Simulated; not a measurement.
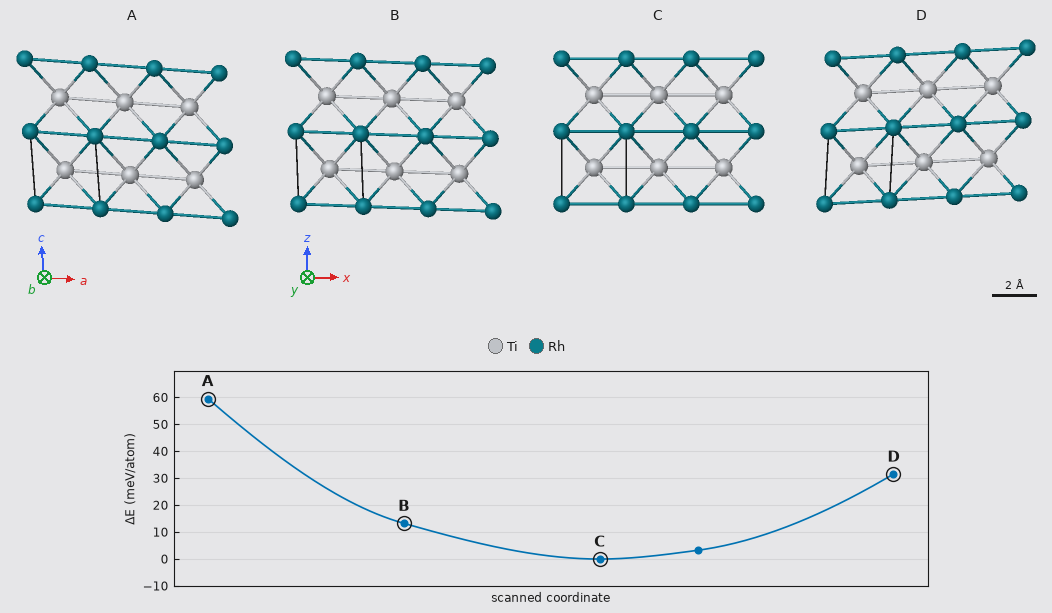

A scan of a crystal of TiRh (P4/mmm) along one coordinate. x, y and z are the Cartesian axes of the input. Style: ball-and-stick. Shown: the cell of the calculation, repeated 3 × 2 × 2 with one cell outlined, along the b axis.

These are results of an electronic-structure code, DFT r2SCAN, scalar-relativistic, plane waves, PAW, not measurements. Set-up: plane-wave cutoff 500 eV; k-point mesh 16 × 16 × 14; occupations gaussian; smearing width 0.15 eV; no spin polarisation. Energies (free energies at the smearing named) are counted from the cell as listed in its source, which wasn't relaxed.

**Which coordinate changes from frame to frame?**

The cell is strained in shear in the xz plane, with the atoms kept at their fractional coordinates. In the frames the strain is −0.15 (A), −0.075 (B), 0.00 (C), 0.1125 (D). Of the computed points the lowest is at the strain 0.00, 0.0 meV/atom. The end points stand at 59.6 meV/atom (−0.15) and 31.5 meV/atom (0.1125). The unrelaxed reference is under a pressure of −3.1 GPa. The distortion takes the space group from P4/mmm to P2/m. At the strain −0.15 the cell of the drawing goes a 2.988 → 2.996 Å, c 3.350 → 3.359 Å, β 90.0° → 98.6°.

Run times: 5 of the runs behind this (r2SCAN single point; inputs of 2 atoms) took 29 to 85 s of wall time each (median 83 s), on one thread of Arm Neoverse V1. Launch command: `dft run input.yaml --threads 1 --pin off --max-ram 2560MiB --backend cpu --events-out ev --progress --plain --runs-dir out`. The hosts were shared, and the program was a development build.
